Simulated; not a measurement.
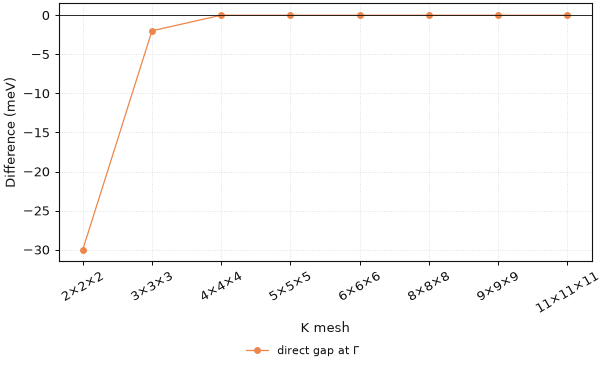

Gaps of rocksalt RbBr, space group Fm-3m (No. 225), 2 atoms in the primitive cell (cubic a = 6.854 Å) as the k mesh is raised, all else fixed. The plot shows differences from the last run. Method: PBE, built-in PAW, spin-orbit coupling, no magnetisation, 420 eV cutoff, cold smearing of 0.05 eV.

### How well are these gaps converged with the k mesh?

The direct gap at Γ starts −30 meV from the last run and stays within 10 meV of it from 3×3×3 on.

| k mesh | direct gap at Γ (eV) |
| --- | --- |
| 2×2×2 | 4.173 |
| 3×3×3 | 4.201 |
| 4×4×4 | 4.203 |
| 5×5×5 | 4.203 |
| 6×6×6 | 4.203 |
| 8×8×8 | 4.203 |
| 9×9×9 | 4.203 |
| 11×11×11 | 4.203 |

LDA, GGA and most meta-GGA functionals understate gaps.

Run times: 8 timed runs behind this took 0.88 to 6.9 s of wall time each (median 2 s), on 2 threads of Arm Neoverse V1. The hosts were shared with other jobs. The program was a development build.
